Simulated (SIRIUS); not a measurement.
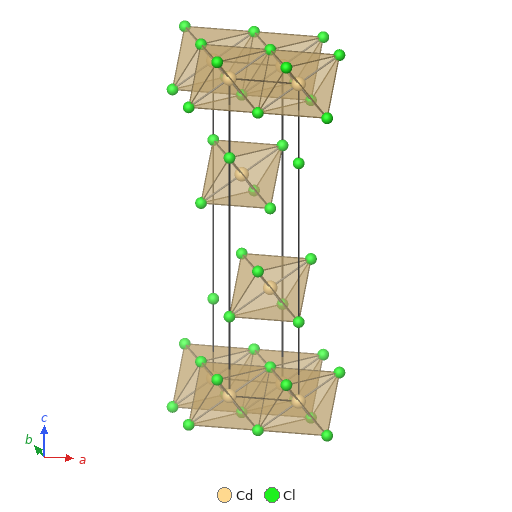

System: CdCl₂, space group R-3m (No. 166). The picture shows the conventional cell.

Structure:
```xyz
3
Lattice="1.9250 1.1114 5.8200 -1.9250 1.1114 5.8200 0.0000 -2.2228 5.8200" Properties=species:S:1:pos:R:3 pbc="T T T"
Cd    0.0000    0.0000    0.0000
Cl    0.0000    0.0000   13.0950
Cl    0.0000    0.0000    4.3650
```

Method: all-electron LAPW DFT, no spin polarisation; energies at scaled volumes of the given cell, shape and fractions fixed, counted from the fit's minimum, third-order Birch-Murnaghan fit (SIRIUS 7.12.0). Level: PBEsol.

| setting | value |
| --- | --- |
| k mesh | 8×8×8 |
| occupations | Fermi–Dirac |
| smearing width | 0.05 eV |
| potentials | all electron FP LAPW |
| program settings | basis apw+lo standard, gk cutoff 3.41 1/bohr, pw cutoff 20 1/bohr |

Describe the result: the energy against volume. The volume takes the values 23.41, 23.91, 24.41, 24.90, 25.40, 25.90, 26.40 Å³/atom.

A third-order Birch–Murnaghan fit gives V0 = 24.21 Å³/atom, B0 = 53.2 GPa and B′ = 5.0. The energy is 4.70 meV/atom at volume 23.41 Å³/atom and 27.59 meV/atom at 26.40 Å³/atom; the lowest computed point is at volume 24.41 Å³/atom (0.24 meV/atom), and no other minimum shows.

| volume (Å³/atom) | energy (meV/atom) |
| --- | --- |
| 23.41 | 4.70 |
| 23.91 | 0.67 |
| 24.41 | 0.24 |
| 24.90 | 3.11 |
| 25.40 | 8.82 |
| 25.90 | 17.11 |
| 26.40 | 27.59 |

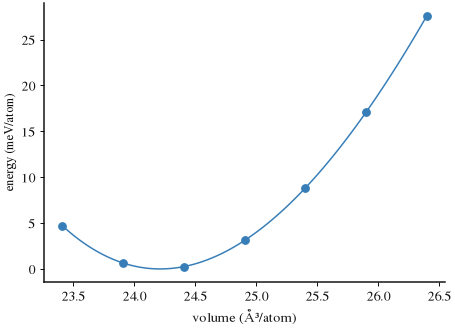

Limits of the calculation: the atomic fractions, and in a volume scan the shape, are frozen while scaling, which makes layered, chain and framework solids too stiff.

The PBEsol equation of state behind this (3 atoms in its input) took 20 min of wall time on one thread of Intel Xeon Platinum 8259CL (Skylake/Cascade Lake). The host was shared with other jobs.
